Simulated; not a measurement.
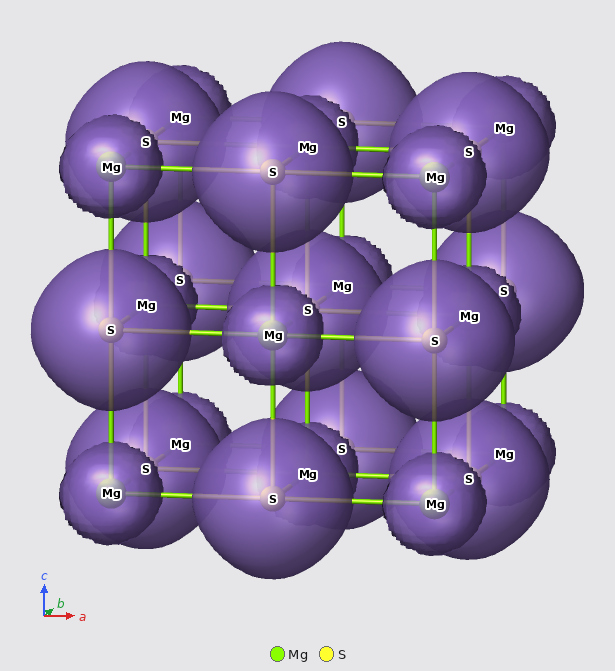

*MgS. Isosurface of the valence pseudo-density at 0.3 e/Å³ (purple), seen slightly off an axis. Sticks mark near contacts.*

Space group Fm-3m.

All numbers below come from an electronic-structure code, DFT PBE+D3(BJ), scalar-relativistic, plane waves, PAW.

Core electrons are frozen (PAW), and the valence fields are smoothed inside the atomic spheres.

What does this surface tell about the bonding?

At this value the density breaks into separate islands; it holds about 80 % of the electrons treated as valence (semicore included). It bridges none of the near contacts. It is pinched off along the sampled Mg–S (2.58 Å) contacts. On the grid the lowest density along these lines, outside the cores, is 0.18 e/Å³ (Mg–S, 2.58 Å).

Does the calculation give a band gap?

It is gapped, with a Kohn–Sham gap of 2.8 eV on the k-point mesh, an upper bound to the gap of this method.

The PBE+D3(BJ) cell relaxation behind this (2 atoms in its input) took 3.2 s of wall time on one thread (processor not recorded). Command: `dft run input.yaml --threads 1 --pin off --max-ram 2560MiB --backend cpu --events-out ev --progress --plain --runs-dir out`. The program was a development build.
